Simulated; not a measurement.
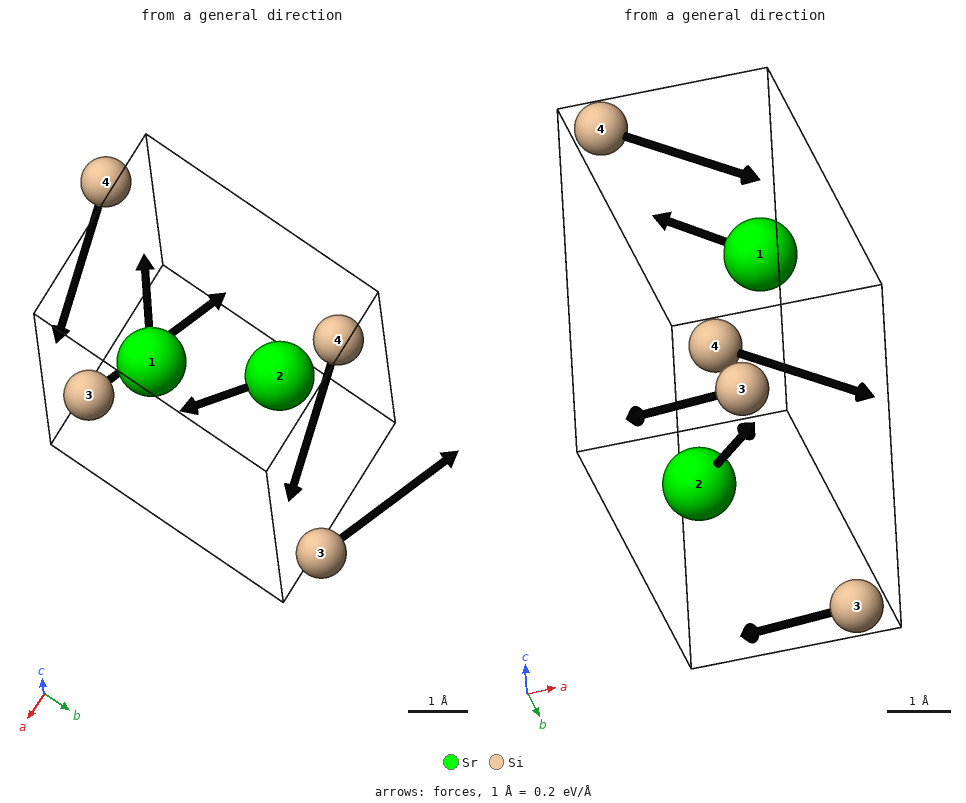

The image is a spheres-only drawing of a crystal, viewed from two general directions. The frame is the cell (the run's own, in a reduced setting); atoms at its boundary are shown with their periodic copies. The arrows are the computed forces on the atoms.

System: SrSi. Level of theory and settings: DFT PBE, scalar-relativistic, plane waves, PAW, an energy cutoff of 420 eV, k-points about 0.18 Å⁻¹ apart, Gaussian smearing of 0.1 eV, no spin polarisation.

Is the structure at rest?

Answer. No. The atoms still feel forces of up to about 0.5 eV/Å, far above a usual threshold of 0.01 to 0.03 eV/Å.

Name the atom under the greatest force.

Answer. Si3 and Si4, about 0.5 eV/Å.

List the mean force on each species.

Answer. Mean magnitudes: about Sr 0.26 eV/Å, Si 0.5 eV/Å.

The initial geometry was a structure as deposited in the Crystallography Open Database. The cell was then strained or its atoms displaced on purpose. It was run through an electronic-structure code as a DFT input.

The PBE single point behind this (4 atoms in its input) took 22 s of wall time on one thread (processor not recorded). The program was a development build.
